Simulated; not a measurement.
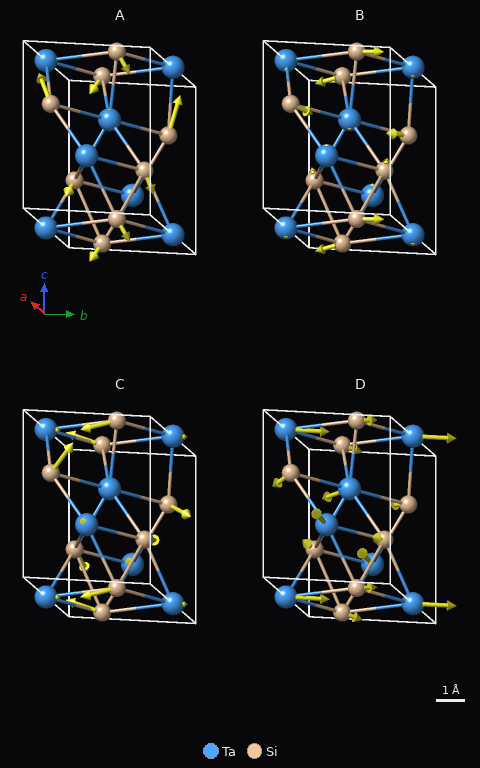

Four optical modes of solid TaSi2 at the zone centre, in no order (one member of each degenerate set). The yellow arrows give the relative displacements of the atoms. A ball-and-stick model of the cell of the calculation, seen from a free direction.

Level of theory: DFT PBEsol, scalar-relativistic, plane waves, PAW. (plane-wave cutoff 420 eV; k-point mesh 12 × 12 × 6; occupations fermi dirac; smearing width 0.15 eV; no spin polarisation)

The frequencies depend somewhat on the k-mesh and the smearing.

> Order them from the lowest to the highest frequency (imaginary ones first).

D (148 cm⁻¹), C (264 cm⁻¹), B (300 cm⁻¹), A (410 cm⁻¹). D, E₁: The kinetic energy is shared as Ta 92 %, Si 8 %. C, E₁: Atoms of one kind move against one another, with no net shift of any sublattice; it stretches short Si–Si bonds (2.55 Å); the kinetic energy is shared as Si 93 %, Ta 7 %. B, E₂: Atoms of one kind move against one another, with no net shift of any sublattice; it stretches the Si–Si bonds (2.63 Å); the kinetic energy is shared as Si 95 %, Ta 5 %. A, E₂: Atoms of one kind move against one another, with no net shift of any sublattice; the kinetic energy is shared as Si 99 %, Ta 1 %. The crystal is metallic in this run.

The PBEsol phonon run behind this took 8.9 min of wall time on 4 threads of AMD EPYC 7571, with a peak memory of 4.1 GiB. Launch command: `dft run input.yaml --threads 4 --pin off --max-ram 12288MiB --backend cpu --events-out ev --progress --plain --runs-dir out`. The host was shared, and the program was a development build.
